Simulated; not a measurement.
## C: geometry relaxation (part 3 of 3)

The same run, continued: C (slab, 12 atoms in the cell); DFT PBEsol, scalar-relativistic, plane waves, PAW, no spin polarisation; cutoff 420 eV, 11×8×1 k-mesh, Gaussian smearing of 0.05 eV. The structure derives from an entry of the Crystallography Open Database. The input holds or restrains some coordinates. It belongs to a series of runs on one base structure; here: clean slab, lower half held.

Geometry of the input (Å; fractional positions):
```
2.5129  0.0000  0.0000
0.0000  3.5538  0.0000
0.0000  0.0000  23.2823
C  0.5000  0.0000  0.3651
C  0.0000  0.2500  0.3651
C  0.0000  0.5000  0.4191
C  0.5000  0.7500  0.4191
C  0.5000  0.0000  0.4730
C  0.0000  0.2500  0.4730
C  0.0000  0.5000  0.5270
C  0.5000  0.7500  0.5270
C  0.5000  0.0000  0.5809
C  0.0000  0.2500  0.5809
C  0.0000  0.5000  0.6349
C  0.5000  0.7500  0.6349
```

### Output, continued
```
Entropy (-TS):   -0.002997 eV (-0.250 meV/atom)
Fermi energy:    0.518673 eV
Dipole field:    D = 0.027237 V/Å  (p = 0.031297 e·Å, saw-weighted, corrected)
Work function:   Φ+ = 5.4756 eV   Φ− = 6.1097 eV
Levels:          The Fermi level and band energies are counted from a zero that moves with the ramp; work functions are not
--- Per-component energies (eV) ---
  E_band       = -405.619310
  E_kinetic    = 1093.112227
  E_local      = -42800.177874  (includes V_loc(G=0)·N_el)
  E_nonlocal   = 322.597061
  E_hartree    = 20887.129196
  E_xc         = -574.658322
  E_vxc        = -714.973960  (∫ρ·V_xc dr)
  E_paw        = -1143.328545  (= ΣΔE_a)
  E_vpaw       = -80.469301  (= ΣTr[D̂ρ^β])
  E_aug_tail   = 0.000099  (compensation charges beyond the density's cutoff)
  E_efield     = 0.000426  (sawtooth field / dipole correction)
  E_vefield    = 0.034169  (∫n·V_field dr)
  E_ewald      = 19262.154244
  E_core_change = 0.253206  (= ΣΔE_core)
  E_smearing   = -0.002997  (= −TS)
  E_closure    = -0.000000  (closes the sum)
  Σ components = -2952.921278   (vs F -2952.921278, Δ=0.00e0)
--- Forces (eV/Å), atoms counted from 1 ---
  atom   1  C      0.00000000     4.45995706     1.16245114
  atom   2  C      0.00000000    -4.45995706     1.16245114
  atom   3  C      0.00000000     1.03813964    -1.20762989
  atom   4  C      0.00000000    -1.03813964    -1.20762989
  atom   5  C      0.00000000     0.46821460     0.04738930
  atom   6  C      0.00000000    -0.46821460     0.04738930
  atom   7  C      0.00000000    -0.00356148    -0.00220560
  atom   8  C      0.00000000     0.00356148    -0.00220560
  atom   9  C      0.00000000    -0.00026491     0.00173578
  atom  10  C      0.00000000     0.00026491     0.00173578
  atom  11  C      0.00000000    -0.01090477    -0.00174211
  atom  12  C      0.00000000     0.01090477    -0.00174211
  max |Σ_I F_I| component: 2.77e-6 eV/Å
--- Band table (eV; the first three rows and the last of 30) ---
  k-point 0: bands = ["-21.2846", "-19.9083", "-17.6466", "-14.8629", "-12.9336", "-12.5648", "-12.4886", "-11.2584", "-9.0243", "-8.7277", "-8.1314", "-6.4506", "-6.1151", "-5.8898", "-5.8516", "-5.3947", "-3.7927", "-3.4446", "-2.6405", "-2.2594", "-1.1385", "-0.7058", "-0.1221", "0.6948", "2.2877", "3.6737", "5.0111", "5.4832", "6.0337", "6.1042", "6.2468", "6.6520", "6.8703", "7.1719", "7.6659", "7.7714"]
  k-point 1: bands = ["-21.1404", "-19.7676", "-17.5165", "-14.8219", "-14.5053", "-13.5981", "-11.0508", "-10.6716", "-10.1348", "-8.0554", "-7.2171", "-7.0319", "-6.3201", "-5.6893", "-5.2783", "-5.0941", "-3.7314", "-3.1917", "-2.9416", "-2.3475", "-1.3825", "-0.4947", "-0.2166", "0.4333", "2.0953", "3.2232", "5.0251", "5.7209", "6.1048", "6.3180", "6.7591", "6.8542", "7.2317", "7.3832", "7.6207", "7.7428"]
  k-point 2: bands = ["-20.7090", "-19.3481", "-17.1351", "-16.2149", "-15.1638", "-14.6277", "-11.5250", "-10.7128", "-8.8729", "-8.4918", "-6.6743", "-6.1922", "-5.9361", "-5.0212", "-4.9380", "-4.5668", "-3.5781", "-3.4604", "-2.6648", "-2.3148", "-2.0157", "-1.2293", "0.0147", "0.2872", "1.5430", "2.3965", "5.1866", "6.2901", "6.3996", "6.8953", "7.1545", "7.4439", "7.8067", "7.9042", "7.9372", "8.1682"]
  k-point 29: bands = ["-15.7425", "-15.6095", "-14.5227", "-14.3858", "-13.1373", "-13.0051", "-12.6877", "-12.3502", "-12.0022", "-11.8923", "-10.8138", "-10.4353", "-7.9878", "-7.8397", "-6.8227", "-6.6963", "-5.3326", "-5.3138", "-4.4878", "-4.3958", "-3.4719", "-3.4185", "0.4632", "0.5002", "0.9539", "1.3090", "8.0872", "8.1184", "8.9849", "9.0697", "9.4653", "9.4770", "9.9996", "10.0720", "10.6280", "10.7707"]
--- Relaxed structure (7 steps of the walk, 6 accepted, 0 SCFs on fresh bases) ---
  F+E_penalty+E_count = -2952.92127836 eV   max|allowed force component| = 1.090e-2 eV/Å
  atoms:
    - { symbol: C, position: [0.5, 0.0, 0.36508410350000003] }
    - { symbol: C, position: [0.0, 0.25, 0.36508410350000003] }
    - { symbol: C, position: [0.0, 0.5, 0.4190504621000001] }
    - { symbol: C, position: [0.5, 0.75, 0.4190504621000001] }
    - { symbol: C, position: [0.5, 0.0, 0.47301682070000006] }
    - { symbol: C, position: [0.0, 0.25, 0.47301682070000006] }
    - { symbol: C, position: [-7.664103706357503e-35, 0.5012213657209061, 0.526744057079233] }
    - { symbol: C, position: [0.5, 0.7487786342790939, 0.526744057079233] }
    - { symbol: C, position: [0.5, 0.009793766121654323, 0.5821259791089467] }
    - { symbol: C, position: [-1.9160259265893759e-35, 0.24020623387834567, 0.5821259791089467] }
    - { symbol: C, position: [-1.437019444942032e-35, 0.5296167300362015, 0.6274112521764819] }
    - { symbol: C, position: [0.5, 0.7203832699637986, 0.6274112521764819] }
```

### Trajectory as extended XYZ (Å, eV, eV/Å), 7 frames, from step=1 to step=7
```
12
Lattice="2.5129 0.0000 0.0000 0.0000 3.5538 0.0000 0.0000 0.0000 23.2823" Properties=species:S:1:pos:R:3:forces:R:3 step=1 energy=-2952.04779
C     1.2565    0.0000    8.5000    0.0000   4.4484   1.1882
C     0.0000    0.8885    8.5000    0.0000  -4.4484   1.1882
C     0.0000    1.7769    9.7565    0.0000   1.0586  -1.1911
C     1.2565    2.6654    9.7565    0.0000  -1.0586  -1.1911
C     1.2565    0.0000   11.0129    0.0000   0.4563   0.0482
C     0.0000    0.8885   11.0129    0.0000  -0.4563   0.0482
C     0.0000    1.7769   12.2694    0.0000   0.4563  -0.0482
C     1.2565    2.6654   12.2694    0.0000  -0.4563  -0.0482
C     1.2565    0.0000   13.5258    0.0000   1.0585   1.1911
C     0.0000    0.8885   13.5258    0.0000  -1.0585   1.1911
C     0.0000    1.7769   14.7823    0.0000   4.4484  -1.1882
C     1.2565    2.6654   14.7823    0.0000  -4.4484  -1.1882
12
Lattice="2.5129 0.0000 0.0000 0.0000 3.5538 0.0000 0.0000 0.0000 23.2823" Properties=species:S:1:pos:R:3:forces:R:3 step=2 energy=-2952.67244
C     1.2565    0.0000    8.5000    0.0000   4.4675   1.1729
C     0.0000    0.8885    8.5000    0.0000  -4.4675   1.1729
C     0.0000    1.7769    9.7565    0.0000   1.0501  -1.1898
C     1.2565    2.6654    9.7565    0.0000  -1.0501  -1.1898
C     1.2565    0.0000   11.0129    0.0000   0.4504   0.0168
C     0.0000    0.8885   11.0129    0.0000  -0.4504   0.0168
C     0.0000    1.7785   12.2679    0.0000   0.3577  -0.1870
C     1.2565    2.6637   12.2679    0.0000  -0.3577  -0.1870
C     1.2565    0.0139   13.5217    0.0000   0.7829   1.2215
C     0.0000    0.8745   13.5217    0.0000  -0.7829   1.2215
C     0.0000    1.8386   14.6966    0.0000   2.0315  -1.0347
C     1.2565    2.6037   14.6966    0.0000  -2.0315  -1.0347
12
Lattice="2.5129 0.0000 0.0000 0.0000 3.5538 0.0000 0.0000 0.0000 23.2823" Properties=species:S:1:pos:R:3:forces:R:3 step=3 energy=-2952.69428
C     1.2565    0.0000    8.5000    0.0000   4.4557   1.1621
C     0.0000    0.8885    8.5000    0.0000  -4.4557   1.1621
C     0.0000    1.7769    9.7565    0.0000   1.0206  -1.2143
C     1.2565    2.6654    9.7565    0.0000  -1.0206  -1.2143
C     1.2565    0.0000   11.0129    0.0000   0.4474   0.1668
C     0.0000    0.8885   11.0129    0.0000  -0.4474   0.1668
C     0.0000    1.7823   12.2682    0.0000  -0.2519  -0.2658
C     1.2565    2.6600   12.2682    0.0000   0.2519  -0.2658
C     1.2565    0.0481   13.5891    0.0000   0.2598  -1.6938
C     0.0000    0.8403   13.5891    0.0000  -0.2598  -1.6938
C     0.0000    1.9030   14.5162    0.0000  -0.1442   1.8442
C     1.2565    2.5393   14.5162    0.0000   0.1442   1.8442
12
Lattice="2.5129 0.0000 0.0000 0.0000 3.5538 0.0000 0.0000 0.0000 23.2823" Properties=species:S:1:pos:R:3:forces:R:3 step=4 energy=-2952.65086 accepted=F
C     1.2565    0.0000    8.5000    0.0000   4.4570   1.1757
C     0.0000    0.8885    8.5000    0.0000  -4.4570   1.1757
C     0.0000    1.7769    9.7565    0.0000   1.0258  -1.3969
C     1.2565    2.6654    9.7565    0.0000  -1.0258  -1.3969
C     1.2565    0.0000   11.0129    0.0000   0.9212  -0.3535
C     0.0000    0.8885   11.0129    0.0000  -0.9212  -0.3535
C     0.0000    1.7831   12.2108    0.0000   0.2913   1.9245
C     1.2565    2.6592   12.2108    0.0000  -0.2913   1.9245
C     1.2565    0.0337   13.6539    0.0000   0.4142  -1.3898
C     0.0000    0.8547   13.6539    0.0000  -0.4142  -1.3898
C     0.0000    1.8944   14.6618    0.0000  -0.5229   0.0402
C     1.2565    2.5478   14.6618    0.0000   0.5229   0.0402
12
Lattice="2.5129 0.0000 0.0000 0.0000 3.5538 0.0000 0.0000 0.0000 23.2823" Properties=species:S:1:pos:R:3:forces:R:3 step=5 energy=-2952.91448
C     1.2565    0.0000    8.5000    0.0000   4.4619   1.1616
C     0.0000    0.8885    8.5000    0.0000  -4.4619   1.1616
C     0.0000    1.7769    9.7565    0.0000   1.0277  -1.2254
C     1.2565    2.6654    9.7565    0.0000  -1.0277  -1.2254
C     1.2565    0.0000   11.0129    0.0000   0.4703   0.0013
C     0.0000    0.8885   11.0129    0.0000  -0.4703   0.0013
C     0.0000    1.7840   12.2602    0.0000  -0.1924  -0.0089
C     1.2565    2.6582   12.2602    0.0000   0.1924  -0.0089
C     1.2565    0.0404   13.5502    0.0000  -0.2790  -0.1655
C     0.0000    0.8480   13.5502    0.0000   0.2790  -0.1655
C     0.0000    1.8849   14.5859    0.0000  -0.0455   0.2369
C     1.2565    2.5574   14.5859    0.0000   0.0455   0.2369
12
Lattice="2.5129 0.0000 0.0000 0.0000 3.5538 0.0000 0.0000 0.0000 23.2823" Properties=species:S:1:pos:R:3:forces:R:3 step=6 energy=-2952.92095
C     1.2565    0.0000    8.5000    0.0000   4.4594   1.1627
C     0.0000    0.8885    8.5000    0.0000  -4.4594   1.1627
C     0.0000    1.7769    9.7565    0.0000   1.0401  -1.2041
C     1.2565    2.6654    9.7565    0.0000  -1.0401  -1.2041
C     1.2565    0.0000   11.0129    0.0000   0.4699   0.0541
C     0.0000    0.8885   11.0129    0.0000  -0.4699   0.0541
C     0.0000    1.7803   12.2644    0.0000   0.0561  -0.0005
C     1.2565    2.6619   12.2644    0.0000  -0.0561  -0.0005
C     1.2565    0.0331   13.5542    0.0000   0.1114   0.0154
C     0.0000    0.8554   13.5542    0.0000  -0.1114   0.0154
C     0.0000    1.8824   14.6107    0.0000  -0.0468  -0.0276
C     1.2565    2.5598   14.6107    0.0000   0.0468  -0.0276
12
Lattice="2.5129 0.0000 0.0000 0.0000 3.5538 0.0000 0.0000 0.0000 23.2823" Properties=species:S:1:pos:R:3:forces:R:3 step=7 energy=-2952.92128
C     1.2565    0.0000    8.5000    0.0000   4.4600   1.1625
C     0.0000    0.8885    8.5000    0.0000  -4.4600   1.1625
C     0.0000    1.7769    9.7565    0.0000   1.0381  -1.2076
C     1.2565    2.6654    9.7565    0.0000  -1.0381  -1.2076
C     1.2565    0.0000   11.0129    0.0000   0.4682   0.0474
C     0.0000    0.8885   11.0129    0.0000  -0.4682   0.0474
C     0.0000    1.7812   12.2638    0.0000  -0.0036  -0.0022
C     1.2565    2.6610   12.2638    0.0000   0.0036  -0.0022
C     1.2565    0.0348   13.5532    0.0000  -0.0003   0.0017
C     0.0000    0.8536   13.5532    0.0000   0.0003   0.0017
C     0.0000    1.8822   14.6076    0.0000  -0.0109  -0.0017
C     1.2565    2.5601   14.6076    0.0000   0.0109  -0.0017
```

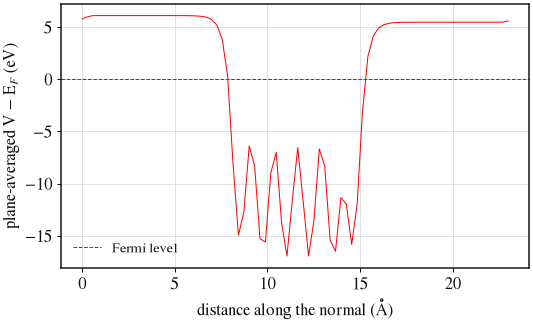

Plane average of the electrostatic potential energy of an electron across the cell, from the Fermi level. The vacuum level lies 5.48 eV above the Fermi level on the upper side and 6.11 eV on the lower.

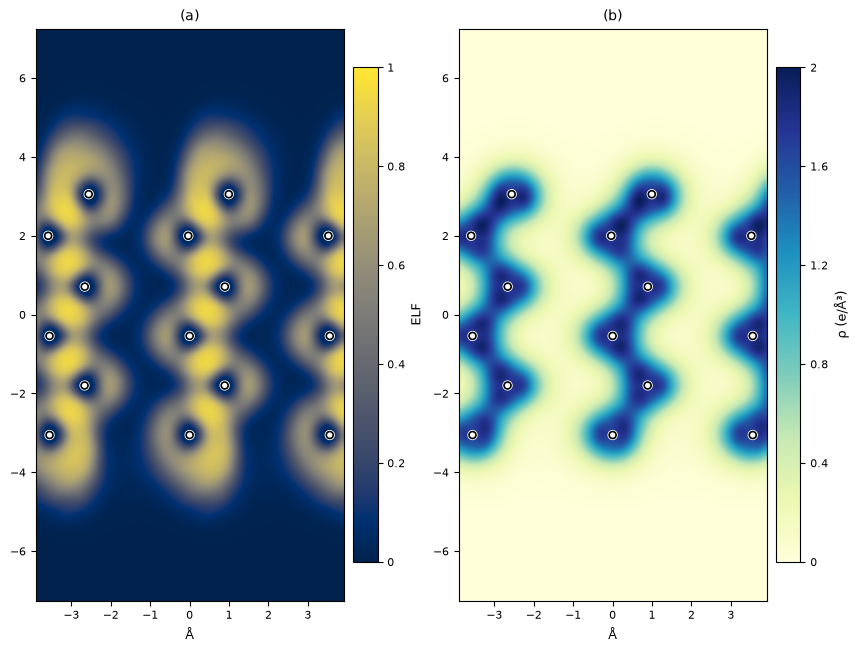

(a) ELF; (b) valence charge density (pseudo) on the (100) plane of the calculation cell, a cut from vacuum to vacuum. Circles mark the nuclei in the plane (C). Atoms in the plane: C. C–C (1.47 Å): ρ is about 1.8 e/Å³ halfway; the ELF peaks at about 0.95 between the atoms, which marks a covalent bond. C–C (1.54 Å): ρ is about 1.6 e/Å³ halfway; the ELF peaks at about 0.95 between the atoms (a shared electron pair). C–C (1.59 Å): ρ is about 1.5 e/Å³ halfway; the ELF peaks at about 0.95 between the atoms (localised, shared-pair bonding). The density dies away to nearly zero in the vacuum. The fields are those of the smooth PAW valence density.

### Key numbers

- outcome: converged under the restraints of the input
- electrons treated: 48
- free energy: −2952.9213 eV
- work function, top face: 5.48 eV
- work function, bottom face: 6.11 eV
- Fermi energy: 0.519 eV
- gap on the k-point mesh: none (metallic)
- final volume: 207.92 Å³
- work function (upper face): 5.48 eV
- largest force (length of the vector) at the end, held atoms and coordinates included: 4.609 eV/Å
- hardware: 1 thread of Arm Neoverse V2, 24 GiB of memory available, shared host
- wall time: 2.8 min
- peak memory: 0.48 GiB

### Remarks

The program warns: the exchange-correlation potential is rough where the density is thin.
